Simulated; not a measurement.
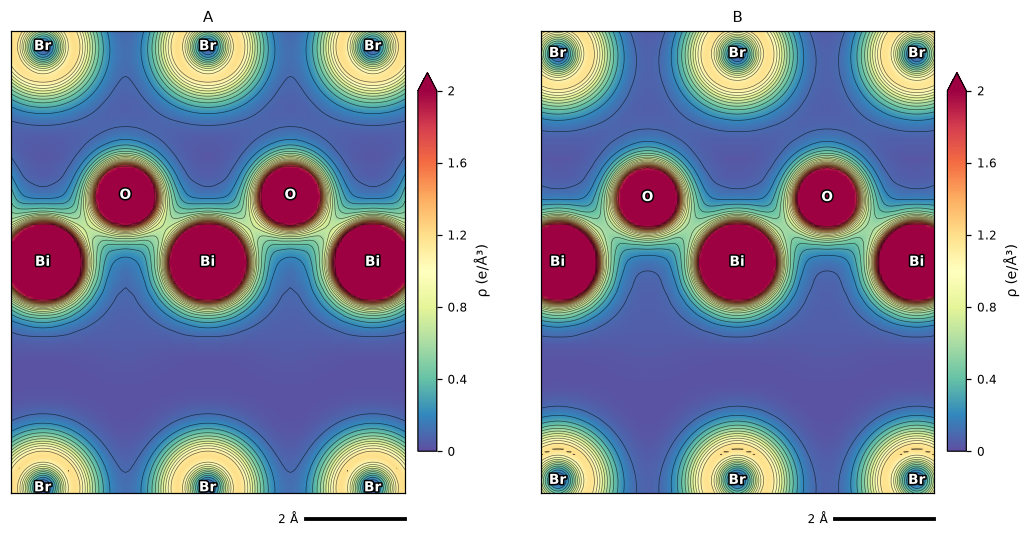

BiBrO. The valence electron density of two cells that differ in size and shape, on the (010) plane of each (indices in the axes of the calculation cell), at one length scale and on one colour scale; one has 19.2 and the other 20.2 Å³ an atom.

Level of theory: DFT PBEsol, scalar-relativistic, plane waves, PAW.

Core electrons are frozen (PAW), and the valence fields are smoothed inside the atomic spheres.

The larger cell:

```xyz
6
Lattice="3.6124 0.0000 0.0000 0.0000 3.9053 0.0000 0.0000 0.0000 8.5881" Properties=species:S:1:pos:R:3 pbc="T T T"
Bi    0.0000    1.9526    1.2977
Bi    1.8062    0.0000    7.2903
Br    0.0000    1.9526    5.6911
Br    1.8062    0.0000    2.8969
O     0.0000    0.0000    0.0000
O     1.8062    1.9526    0.0000
```

The smaller cell: a = 3.319 Å, b = 3.905 Å, c = 8.878 Å, α = 90.00°, β = 90.00°, γ = 90.00°.

Which panel shows the smaller cell, and what does the compression change?

Panel A is the smaller cell, by 5 % in volume. From the larger cell to the smaller, the shortest Bi–O contact goes from 2.22 to 2.13 Å, and the density at its midpoint from 0.58 to 0.69 e/Å³; the pressure goes from 6 to 14 GPa.

Cost: two timed runs behind this (PBEsol single point; inputs of 6 atoms) took 30 s of wall time each, on 2 threads of Arm Neoverse N1. Launch command: `dft run input.yaml --threads 2 --pin off --max-ram 4096MiB --backend cpu --events-out ev --progress --plain --runs-dir out`. The hosts were shared, so the times are rough. The program was a development build.
